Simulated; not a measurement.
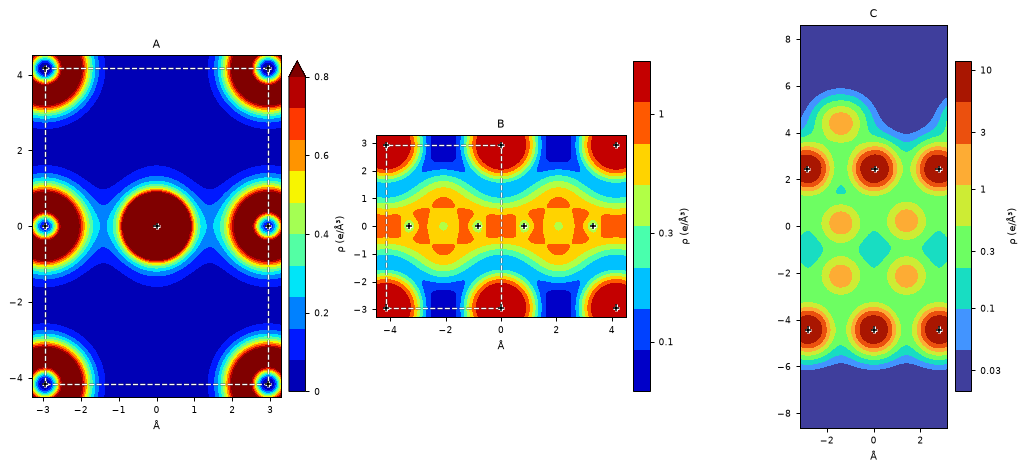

The valence electron density of 3 systems, each on a plane through atoms (crosses mark nuclei in the plane).

Computed with DFT PBE, scalar-relativistic, plane waves, PAW.

System 1: LaB6, the (110) plane of the conventional cell. Space group Pm-3m; computed without spin polarisation.

System 2: CsSnBr3, the (011̄) plane of the conventional cell. Space group Pm-3m; a cell that goes back to a database of computed crystals (as listed there, or changed since), not necessarily the ambient phase.

```xyz
5
Lattice="5.8953 0.0000 0.0000 0.0000 5.8953 0.0000 0.0000 0.0000 5.8953" Properties=species:S:1:pos:R:3 pbc="T T T"
Cs    0.0000    0.0000    0.0000
Sn    2.9476    2.9476    2.9476
Br    2.9476    0.0000    2.9476
Br    2.9476    2.9476    0.0000
Br    0.0000    2.9476    2.9476
```

System 3: Pt (slab), the (11̄0) plane of the calculation cell, a cut from vacuum to vacuum. Relaxed with some atoms or directions held in place (force components of up to 0.3 eV/Å remain).

```cif
data_structure
_symmetry_space_group_name_H-M 'P 1'
_symmetry_Int_Tables_number 1
_cell_length_a 5.6146
_cell_length_b 5.6146
_cell_length_c 25.8764
_cell_angle_alpha 90.000
_cell_angle_beta 90.000
_cell_angle_gamma 120.000
_cell_volume 706.43
loop_
_atom_site_label
_atom_site_type_symbol
_atom_site_fract_x
_atom_site_fract_y
_atom_site_fract_z
_atom_site_occupancy
Pt1 Pt 0.33333 0.16667 0.32848 1
Pt2 Pt 0.33333 0.66667 0.32848 1
Pt3 Pt 0.83333 0.16667 0.32848 1
Pt4 Pt 0.83333 0.66667 0.32848 1
Pt5 Pt 0.66667 0.33333 0.41706 1
Pt6 Pt 0.66667 0.83333 0.41706 1
Pt7 Pt 0.16667 0.33333 0.41706 1
Pt8 Pt 0.16667 0.83333 0.41706 1
Pt9 Pt 0.00033 0.50020 0.50432 1
Pt10 Pt 0.00033 0.00066 0.50427 1
Pt11 Pt 0.49987 0.50020 0.50432 1
Pt12 Pt 0.50016 0.00031 0.50792 1
Pt13 Pt 0.33807 0.67615 0.59438 1
Pt14 Pt 0.33797 0.16315 0.59432 1
Pt15 Pt 0.83378 0.66756 0.59308 1
Pt16 Pt 0.82518 0.16315 0.59432 1
Pt17 Pt 0.16690 0.33380 0.67021 1
```

Question: Which map belongs to which system?

Answer: Panel A is system 2, CsSnBr3: the plane holds Cs, Sn and Br. Sn–Br (2.95 Å): the density is about 0.23 e/Å³ at the midpoint. Panel B is system 1, LaB6: the plane holds La and B. B–B (1.66 Å): ρ is about 1 e/Å³ halfway. Panel C is system 3, Pt: the plane holds Pt. Pt–Pt (2.73 Å): ρ is about 0.41 e/Å³ halfway.

Wall time of the runs: PBE cell relaxation (2 runs, 5 to 7 atoms), 16 to 19 s each on 1 to 2 threads; PBE relaxation (17 atoms), 16 min on 4 threads. They ran on various Arm Neoverse and Intel Xeon processors. Launch command of the longest: `dft run input.yaml --threads 4 --pin off --max-ram 10240MiB --backend cpu --events-out ev --progress --plain --runs-dir out`. The times give a sense of scale, and aren't a controlled comparison. The hosts were shared, so the times are rough. The program was a development build.
